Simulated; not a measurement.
CdTe: geometry relaxation

System: CdTe (F-43m, 2 atoms in the cell).
Method: DFT PBEsol, scalar-relativistic, plane waves, PAW, no spin polarisation.

The structure was made by swapping elements on the sites of another compound; it need not be a known phase. It belongs to a series of runs on one base structure; here: In -> Cd, Sb -> Te on all its sites, cell and atoms relaxed. Figures and captions count atoms from 1; the log counts them from 0 in places.

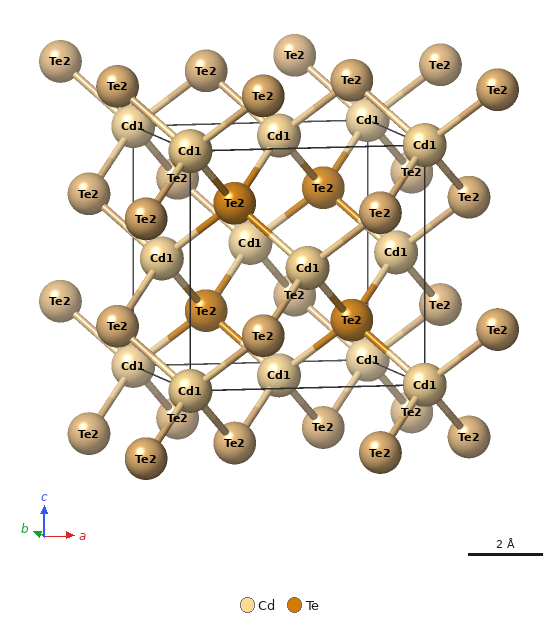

**Figure 1.** The structure as given in the input (ball-and-stick view of the cell 4 times as large as that of the calculation, set on its symmetry axes, seen slightly off an axis; neighbours outside the cell are drawn fainter; atoms are numbered from 1 in the order of the input). Near neighbours in the crystal (not all of them lie inside the picture): Cd has 4 Te at 2.83 Å; Te has 4 Cd at 2.83 Å.

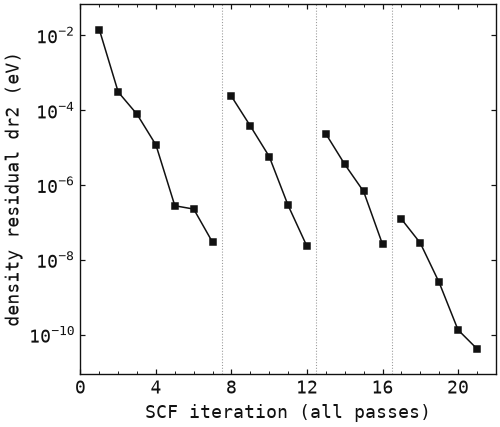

**Figure 2.** Convergence of the self-consistent field: density residual dr2 against the SCF iteration. The dotted lines part the SCF passes of the relaxation: geometry steps, rejected trials and re-solves on a re-selected basis. The passes take 7, 5, 4 and 5 iterations.

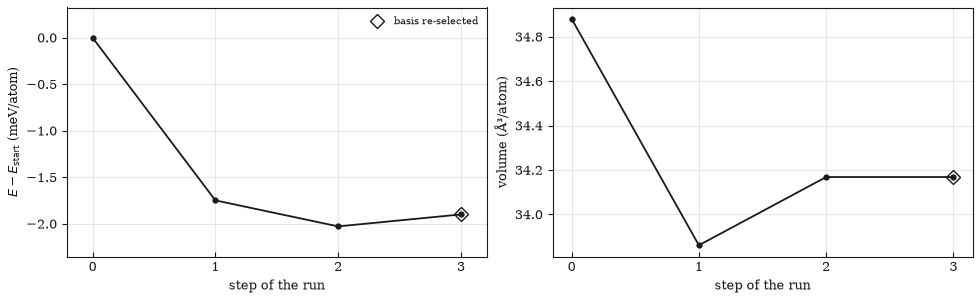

**Figure 3.** Progress of the relaxation, step by step (the first geometry is step 0 here and step 1 in the log).

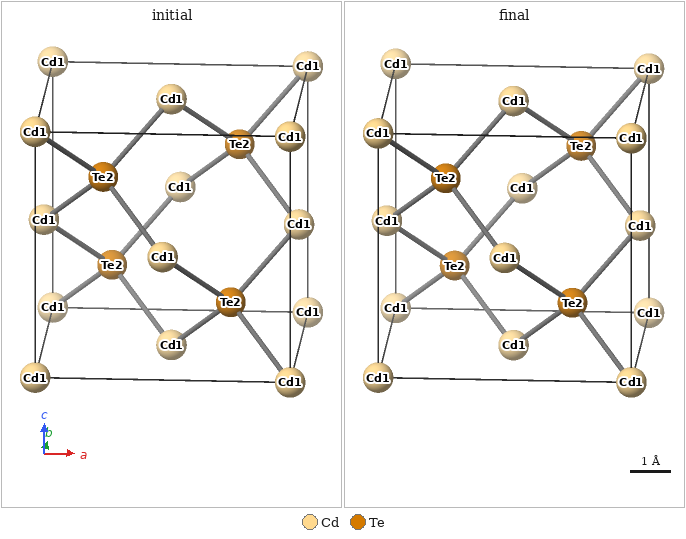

**Figure 4.** Before (left) and after (right) the relaxation, at one scale (ball-and-stick view of the cell 4 times as large as that of the calculation, set on its symmetry axes, seen at an oblique angle). After 2 geometry steps the energy has fallen by 2.0 meV per atom. All forces vanish by symmetry, so only the cell relaxes. The pressure goes from −0.82 to −0.01 GPa. No atom moves by more than 0.005 Å relative to the cell. Cell: a = b = c 6.535 → 6.490 Å (−0.7 %). Volume −2.0 %. Among the contacts that change: Cd1–Te2 2.830 → 2.810 Å. The space group stays F-43m (No. 216). A last SCF at the same geometry on a re-selected plane-wave basis shifts the energy by +0.1 meV per atom. (Atoms are counted from 1 in the order of the input.)

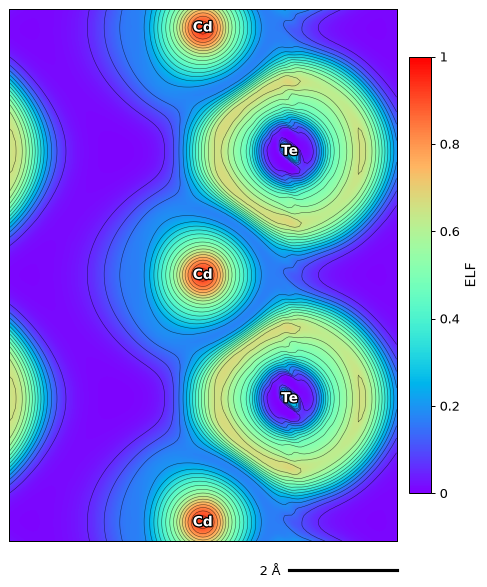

**Figure 5.** Electron localisation function on the (011) plane of the conventional cell. The section cuts through Cd and Te sites. Cd–Te (2.81 Å): the ELF is about 0.50 at the midpoint. The strong features right at Cd lie inside the PAW spheres (semicore, d or f shells) and say nothing about bonding. The plotted fields are those of the smooth pseudo-waves, so they aren't physical inside the PAW spheres.

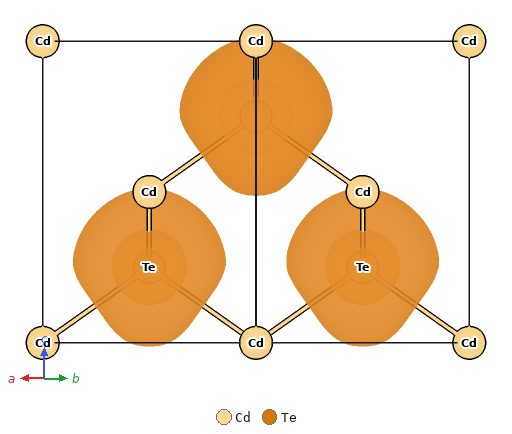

**Figure 6.** Isosurface of the ELF at 0.45 (orange), seen along [110]. Only the valence region is drawn (cores and ρ < 0.01 e/Å³ removed). Sticks mark near contacts. The outline is the cell set on symmetry axes. Values along some short contacts: Cd–Te (2.81 Å): the ELF is about 0.50 at the midpoint.

The input that produced these results follows, with the program's output.

Input:
```yaml
crystal:
  lattice:
    - [0.0, 3.2673464, 3.2673464]
    - [3.2673464, 0.0, 3.2673464]
    - [3.2673464, 3.2673464, 0.0]
  atoms:
    - { symbol: Cd, position: [0.0, 0.0, 0.0] }
    - { symbol: Te, position: [0.25, 0.25, 0.25] }
basis:
  ecutwfc: 420
kpoints:
  mp_grid: { grid: [10, 10, 10] }
hamiltonian:
  xc: pbesol
scf:
  occupations: { method: gaussian, width: 0.02 }
output:
  forces: true
  stress: true
  eigenvalues: true
  write_density: true
  write_potential: true
  elf: true
  volumetric_format: npy
relax:
  adjacent_minimum: "off"
  f_tol: 0.01
  max_steps: 60
  cell: { stress_tol: 0.1 }
```

Command:
```bash
dft run input.yaml --threads 1 --pin off --max-ram 2560MiB --backend cpu --events-out ev --progress --plain --runs-dir out
```

What the program printed:
```
Engine: dft, x86_64-unknown-linux-gnu
Pseudopotentials: kind: paw
Pseudopotential: Cd, paw, valence charge 20, recommended cutoff 420 eV (normal), Cd.paw
Pseudopotential: Te, paw, valence charge 16, recommended cutoff 420 eV (normal), Te.paw
Functional definition: PBEsol
  exchange = pbesol_x
  correlation = pbesol_c
Crystal: 2 atoms, lattice volume = 69.761 Å³
Basis set: ecut = 420 eV, 1363 PW (Γ), exchange–correlation on 64×64×64 points (8 copies of the dense FFT grid, shifted against one another)
Bands: 22, of which v1, the nominal top of the filled ones, is band 18 counted from 1 (17 counted from 0)
Symmetry: 24 space group operations
Space group: F-43m (ITA 216), of the structure as read, at distance tolerance 4.1e-5 Å
k-points: 47 of 1000 (time reversal used)
Non-local potential: Cd, projectors of the file, l = 0: 3, l = 1: 2, l = 2: 2, l = 3: 1
Non-local potential: Te, projectors of the file, l = 0: 2, l = 1: 2, l = 2: 2, l = 3: 2
PAW form: soft (Blöchl's): semilocal exchange-correlation on the pseudo side does not see the compensation charge
PAW frozen core: Cd, regenerated for the run's functional, and the local potential with it (the file was generated under x = pbe(κ = 0.804, μ = 0.2195149727645171), c = pbe(β = 0.06672455060314922))
PAW frozen core: Te, regenerated for the run's functional, and the local potential with it (the file was generated under x = pbe(κ = 0.804, μ = 0.2195149727645171), c = pbe(β = 0.06672455060314922))
PAW one-centre angular grid: Cd, 590 points (default); XC on 64 Gauss nodes
PAW one-centre angular grid: Te, 590 points (default); XC on 64 Gauss nodes
Initial density: superposition of atomic densities (neutral atoms: chi_scale 0, normalization atom), corrected by the library's trained network
Initial wavefunctions: pseudopotential atomic-orbital guess
Functional: x = pbesol(κ = 0.804, μ = 0.12345679012345678), c = pbesol(β = 0.046)
SCF iter   1: F=—  HF=-15086.344355 eV  |F-HF|=—  |Δ(HF+E_count)|=         —  Δρ=3.88e-3  dr2=1.41e-2  ethr=1.77e-3  ⟨swp⟩=6.3  Hψ=4935  notcnv=0
preconditioner: auto → none  [insulator: Δε(μ)=0.556 eV  Ē_g=11.189 eV  σ=0.020 eV  W_gap=1.00  n_scr=14 (ndim 8)  ℏωp=18.9 eV  f_vac=0.197  D(μ)=0.00/eV (n_scr^D=0)  ε∞_Penn≈3.8]
SCF iter   2: F=—  HF=-15086.339941 eV  |F-HF|=—  |Δ(HF+E_count)|=   4.41e-3  Δρ=8.91e-4  dr2=3.02e-4  ethr=3.92e-5  ⟨swp⟩=3.0  Hψ=2207  notcnv=0
SCF iter   3: F=—  HF=-15086.340165 eV  |F-HF|=—  |Δ(HF+E_count)|=   2.24e-4  Δρ=4.22e-4  dr2=7.66e-5  ethr=8.39e-7  ⟨swp⟩=2.1  Hψ=1310  notcnv=0
SCF iter   4: F=—  HF=-15086.340231 eV  |F-HF|=—  |Δ(HF+E_count)|=   6.67e-5  Δρ=1.18e-4  dr2=1.16e-5  ethr=2.13e-7  ⟨swp⟩=2.4  Hψ=1635  notcnv=0
SCF iter   5: F=—  HF=-15086.340227 eV  |F-HF|=—  |Δ(HF+E_count)|=   4.05e-6  Δρ=2.80e-5  dr2=2.76e-7  ethr=3.22e-8  ⟨swp⟩=2.4  Hψ=1581  notcnv=0
SCF iter   6: F=—  HF=-15086.340228 eV  |F-HF|=—  |Δ(HF+E_count)|=   4.26e-7  Δρ=2.33e-5  dr2=2.25e-7  ethr=2.78e-10  ⟨swp⟩=10.9  Hψ=7824  notcnv=0
SCF iter   7: F=-15086.340227 eV  HF=-15086.340227 eV  |F-HF|=4.33e-8  |Δ(HF+E_count)|=   1.76e-7  Δρ=8.50e-6  dr2=2.90e-8  ethr=2.78e-10  ⟨swp⟩=6.9  Hψ=6722  notcnv=0
SCF 1 converged in 7 iterations: F = -15086.340227 eV  dr2 = 2.90e-8
  greatest PAW one-centre occupation: 1.000 electrons in one spin orbital (limit 2), on the Cd atom at site 0 (counted from 0), in its partial waves of l = 0
relax step   1: F+E_penalty+E_count = -15086.34022745 eV  Δ(F+E_penalty+E_count) = +0.000e0 eV  max|allowed force component| = 8.905e-17 eV/Å  Δτ_max = 0.0000 Å  P = -0.825 GPa  Ω = 69.761 Å³  (7 SCF iters, dr2 threshold 1.00e-7 eV, accepted)
Crystal: 2 atoms, lattice volume = 67.722 Å³
Initial density: handed on by an earlier stage of this run
Initial wavefunctions: those handed on with the density
iter 1 solved again at ethr=5.19e-7 eV; its pass at ethr=3.10e-3 eV (dr2=1.87e-4 eV) is discarded
SCF iter   1: F=—  HF=-15086.343747 eV  |F-HF|=—  |Δ(HF+E_count)|=         —  Δρ=6.20e-4  dr2=2.31e-4  ethr=5.19e-7  ⟨swp⟩=2.6  Hψ=6769  notcnv=0
preconditioner: auto → none  [insulator: Δε(μ)=0.671 eV  Ē_g=11.339 eV  σ=0.020 eV  W_gap=1.00  n_scr=14 (ndim 8)  ℏωp=19.1 eV  f_vac=0.179  D(μ)=0.00/eV (n_scr^D=0)  ε∞_Penn≈3.9]
SCF iter   2: F=—  HF=-15086.343720 eV  |F-HF|=—  |Δ(HF+E_count)|=   2.72e-5  Δρ=2.21e-4  dr2=3.73e-5  ethr=5.19e-7  ⟨swp⟩=2.2  Hψ=1402  notcnv=0
SCF iter   3: F=—  HF=-15086.343724 eV  |F-HF|=—  |Δ(HF+E_count)|=   4.25e-6  Δρ=1.04e-4  dr2=5.70e-6  ethr=1.04e-7  ⟨swp⟩=2.0  Hψ=1457  notcnv=0
SCF iter   4: F=—  HF=-15086.343723 eV  |F-HF|=—  |Δ(HF+E_count)|=   9.78e-7  Δρ=2.21e-5  dr2=2.82e-7  ethr=1.58e-8  ⟨swp⟩=2.0  Hψ=1835  notcnv=0
SCF iter   5: F=-15086.343723 eV  HF=-15086.343723 eV  |F-HF|=2.10e-8  |Δ(HF+E_count)|=   2.08e-9  Δρ=6.58e-6  dr2=2.26e-8  ethr=5.56e-10  ⟨swp⟩=10.0  Hψ=7262  notcnv=0
SCF 2 converged in 5 iterations: F = -15086.343723 eV  dr2 = 2.26e-8
relax step   2: F+E_penalty+E_count = -15086.34372314 eV  Δ(F+E_penalty+E_count) = -3.496e-3 eV  max|allowed force component| = 4.742e-17 eV/Å  Δτ_max = 0.0000 Å  P = +0.366 GPa  Ω = 67.722 Å³  energy of the carried Pulay correction = +3.585e-4 eV  (5 SCF iters, dr2 threshold 2.00e-7 eV, accepted)
Crystal: 2 atoms, lattice volume = 68.337 Å³
iter 1 solved again at ethr=2.13e-7 eV; its pass at ethr=3.10e-3 eV (dr2=7.67e-5 eV) is discarded
SCF iter   1: F=—  HF=-15086.344285 eV  |F-HF|=—  |Δ(HF+E_count)|=         —  Δρ=1.95e-4  dr2=2.30e-5  ethr=2.13e-7  ⟨swp⟩=3.0  Hψ=6105  notcnv=0
preconditioner: auto → none  [insulator: Δε(μ)=0.649 eV  Ē_g=11.304 eV  σ=0.020 eV  W_gap=1.00  n_scr=14 (ndim 8)  ℏωp=19.1 eV  f_vac=0.182  D(μ)=0.00/eV (n_scr^D=0)  ε∞_Penn≈3.8]
SCF iter   2: F=—  HF=-15086.344281 eV  |F-HF|=—  |Δ(HF+E_count)|=   3.64e-6  Δρ=6.64e-5  dr2=3.53e-6  ethr=6.38e-8  ⟨swp⟩=2.1  Hψ=1401  notcnv=0
SCF iter   3: F=—  HF=-15086.344282 eV  |F-HF|=—  |Δ(HF+E_count)|=   3.20e-7  Δρ=3.54e-5  dr2=6.64e-7  ethr=9.82e-9  ⟨swp⟩=2.0  Hψ=1457  notcnv=0
SCF iter   4: F=-15086.344282 eV  HF=-15086.344282 eV  |F-HF|=1.09e-8  |Δ(HF+E_count)|=   1.18e-7  Δρ=6.42e-6  dr2=2.58e-8  ethr=5.56e-10  ⟨swp⟩=10.0  Hψ=7512  notcnv=0
SCF 3 converged in 4 iterations: F = -15086.344282 eV  dr2 = 2.58e-8
relax step   3: F+E_penalty+E_count = -15086.34428167 eV  Δ(F+E_penalty+E_count) = -5.585e-4 eV  max|allowed force component| = 4.134e-17 eV/Å  Δτ_max = 0.0000 Å  P = -0.015 GPa  Ω = 68.337 Å³  energy of the carried Pulay correction = +2.494e-4 eV  (4 SCF iters, dr2 threshold 2.00e-7 eV, accepted)
Initial wavefunctions: pseudopotential atomic-orbital guess (no wavefunctions were taken with the density)
iter 1 solved again at ethr=1.00e-7 eV; its pass at ethr=3.10e-3 eV (dr2=3.60e-5 eV) is discarded
SCF iter   1: F=—  HF=-15086.344028 eV  |F-HF|=—  |Δ(HF+E_count)|=         —  Δρ=3.16e-5  dr2=1.22e-7  ethr=1.00e-7  ⟨swp⟩=3.9  Hψ=7718  notcnv=0
preconditioner: auto → none  [insulator: Δε(μ)=0.648 eV  Ē_g=11.304 eV  σ=0.020 eV  W_gap=1.00  n_scr=14 (ndim 8)  ℏωp=19.1 eV  f_vac=0.182  D(μ)=0.00/eV (n_scr^D=0)  ε∞_Penn≈3.8]
SCF iter   2: F=—  HF=-15086.344025 eV  |F-HF|=—  |Δ(HF+E_count)|=   3.56e-6  Δρ=1.46e-5  dr2=2.79e-8  ethr=3.39e-10  ⟨swp⟩=2.4  Hψ=1904  notcnv=0
SCF iter   3: F=—  HF=-15086.344025 eV  |F-HF|=—  |Δ(HF+E_count)|=   2.68e-8  Δρ=3.48e-6  dr2=2.46e-9  ethr=7.74e-11  ⟨swp⟩=2.0  Hψ=1457  notcnv=0
SCF iter   4: F=—  HF=-15086.344025 eV  |F-HF|=—  |Δ(HF+E_count)|=   1.07e-9  Δρ=6.83e-7  dr2=1.33e-10  ethr=6.84e-12  ⟨swp⟩=2.1  Hψ=1854  notcnv=0
SCF iter   5: F=-15086.344025 eV  HF=-15086.344025 eV  |F-HF|=2.73e-11  |Δ(HF+E_count)|=  1.06e-10  Δρ=2.53e-7  dr2=4.18e-11  ethr=1.00e-12  ⟨swp⟩=7.6  Hψ=5208  notcnv=0
SCF 4 converged in 5 iterations: F = -15086.344025 eV  dr2 = 4.18e-11
relax step   4: F+E_penalty+E_count = -15086.34402479 eV  Δ(F+E_penalty+E_count) = +2.569e-4 eV  max|allowed force component| = 2.862e-17 eV/Å  Δτ_max = 0.0000 Å  P = -0.014 GPa  Ω = 68.337 Å³  stress off target by 1.35e-2 GPa  SCF on the basis re-selected at this cell (its energy is not comparable with the rows above)  (5 SCF iters)
basis re-selected at this cell: Δ(F+E_penalty+E_count) = +2.569e-4 eV, ΔP = +0.001 GPa vs the last step (what re-selecting the basis moved, of the pressure what is left beyond the Pulay correction that the steps carried, after the strain that the cell walked since its last selection, with what the two solves' SCF thresholds leave and, on support functions, any second-order correction that the steps lacked; it is no measure of the basis error at this ecutwfc). This SCF's stress stands 1.35e-2 GPa from its target on what of the cell is left free (relax.cell.stress_tol is 1.00e-1 GPa) and its largest allowed force component is 2.86e-17 eV/Å (relax.f_tol is 1.00e-2 eV/Å): within both
SCF converged after 5 iterations
Free energy (F): -15086.344025 eV
Harris-Foulkes:  -15086.344025 eV  (|F-HF|=2.73e-11)
Internal energy: -15086.344025 eV  (E = F + TS)
E sigma→0 (E₀):  -15086.344025 eV
Fermi energy:    7.586091 eV
--- Per-component energies (eV) ---
  E_band       = -795.292448
  E_kinetic    = 685.720611
  E_local      = -5431.644750  (includes V_loc(G=0)·N_el)
  E_nonlocal   = -271.211650
  E_hartree    = 2733.624286
  E_xc         = -298.584154
  E_vxc        = -324.914878  (∫ρ·V_xc dr)
  E_paw        = -8598.907505  (= ΣΔE_a)
  E_vpaw       = -920.489858  (= ΣTr[D̂ρ^β])
  E_aug_tail   = -0.000162  (compensation charges beyond the density's cutoff)
  E_ewald      = -3906.057475
  E_core_change = 0.716775  (= ΣΔE_core)
  E_smearing   = -0.000000  (= −TS)
  E_closure    = -0.000000  (closes the sum)
  Σ components = -15086.344025   (vs F -15086.344025, Δ=0.00e0)
--- Forces (eV/Å), atoms counted from 1 ---
  atom   1  Cd     0.00000000    -0.00000000    -0.00000000
  atom   2  Te     0.00000000     0.00000000     0.00000000
  max |Σ_I F_I| component: 3.53e-17 eV/Å
--- Stress (GPa, compression-positive) ---
       -0.013505      -0.000000      -0.000000
       -0.000000      -0.013505       0.000000
       -0.000000       0.000000      -0.013505
  P = ⅓ Tr σ = -0.0135 GPa (-0.135 kbar)
--- Band table (eV; the first three rows and the last of 47) ---
  k-point 0: bands = ["-94.7114", "-55.8041", "-55.8041", "-55.8041", "-28.7135", "-28.7135", "-28.7135", "-28.7053", "-28.7053", "-3.9298", "-0.9703", "-0.9703", "-0.9703", "-0.7080", "-0.7080", "7.2617", "7.2617", "7.2617", "7.9098", "11.8325", "11.8325", "11.8325"]
  k-point 1: bands = ["-94.7114", "-55.8041", "-55.8041", "-55.8041", "-28.7135", "-28.7135", "-28.7135", "-28.7052", "-28.7052", "-3.8915", "-0.9629", "-0.9629", "-0.9422", "-0.7087", "-0.7087", "6.3166", "7.1706", "7.1706", "8.6445", "11.7681", "11.9747", "11.9747"]
  k-point 2: bands = ["-94.7114", "-55.8041", "-55.8041", "-55.8041", "-28.7135", "-28.7134", "-28.7134", "-28.7052", "-28.7052", "-3.7905", "-0.9447", "-0.9447", "-0.8502", "-0.7092", "-0.7092", "5.0948", "6.9543", "6.9543", "9.1261", "12.1023", "12.2678", "12.2678"]
  k-point 46: bands = ["-94.7114", "-55.8042", "-55.8041", "-55.8041", "-28.7136", "-28.7133", "-28.7129", "-28.7052", "-28.7049", "-3.4057", "-0.8427", "-0.8410", "-0.7458", "-0.7022", "-0.1589", "3.0522", "4.9746", "5.0850", "11.2312", "11.3939", "13.2908", "13.7686"]
--- Relaxed structure (3 steps of the walk, 3 accepted, 1 SCFs on fresh bases) ---
  F+E_penalty+E_count = -15086.34402479 eV   max|allowed force component| = 2.862e-17 eV/Å   (the final SCF, on the basis selected at the relaxed cell)
  cell:  # Å, volume = 68.3367 Å³
    - [1.2419969330183e-33, 3.2449493562007885, 3.2449493562007885]
    - [3.2449493562007885, 6.776844803751136e-33, 3.2449493562007885]
    - [3.2449493562007885, 3.2449493562007885, 7.20358221150614e-33]
  atoms:
    - { symbol: Cd, position: [-8.264548491684068e-34, 7.45405785208355e-34, 9.83640912606083e-34] }
    - { symbol: Te, position: [0.25000000000000006, 0.25000000000000006, 0.25000000000000006] }
```

Trajectory as extended XYZ (Å, eV, eV/Å), 4 frames, from step=1 to step=4:
```
2
Lattice="0.0000 3.2673 3.2673 3.2673 0.0000 3.2673 3.2673 3.2673 0.0000" Properties=species:S:1:pos:R:3:forces:R:3 step=1 energy=-15086.34023 pressure_GPa=-0.82
Cd    0.0000    0.0000    0.0000    0.0000   0.0000   0.0000
Te    1.6337    1.6337    1.6337    0.0000   0.0000   0.0000
2
Lattice="0.0000 3.2352 3.2352 3.2352 0.0000 3.2352 3.2352 3.2352 0.0000" Properties=species:S:1:pos:R:3:forces:R:3 step=2 energy=-15086.34372 pressure_GPa=0.37
Cd    0.0000    0.0000    0.0000    0.0000   0.0000   0.0000
Te    1.6176    1.6176    1.6176    0.0000   0.0000   0.0000
2
Lattice="0.0000 3.2449 3.2449 3.2449 0.0000 3.2449 3.2449 3.2449 0.0000" Properties=species:S:1:pos:R:3:forces:R:3 step=3 energy=-15086.34428 pressure_GPa=-0.01
Cd    0.0000    0.0000    0.0000    0.0000   0.0000   0.0000
Te    1.6225    1.6225    1.6225    0.0000   0.0000   0.0000
2
Lattice="0.0000 3.2449 3.2449 3.2449 0.0000 3.2449 3.2449 3.2449 0.0000" Properties=species:S:1:pos:R:3:forces:R:3 step=4 energy=-15086.34403 pressure_GPa=-0.01
Cd    0.0000    0.0000    0.0000    0.0000   0.0000   0.0000
Te    1.6225    1.6225    1.6225    0.0000   0.0000   0.0000
```

Results in brief:

```csv
quantity,value
outcome,converged
space group (tolerance 0.01 Å),F-43m (216)
electrons treated,36
free energy,−15086.3440 eV
Fermi energy,7.586 eV
gap on the k-point mesh,0.65 eV
pressure,−0.01 GPa
final volume,68.34 Å³
largest force (length of the vector) at the end,under 0.001 eV/Å
final cell,"a = 4.589 Å, b = 4.589 Å, c = 4.589 Å, α = 60.00°, β = 60.00°, γ = 60.00°"
hardware,"1 thread of Intel Xeon (Sapphire Rapids), 64 GiB of memory available, shared host"
wall time,40 s
peak memory,0.47 GiB
```
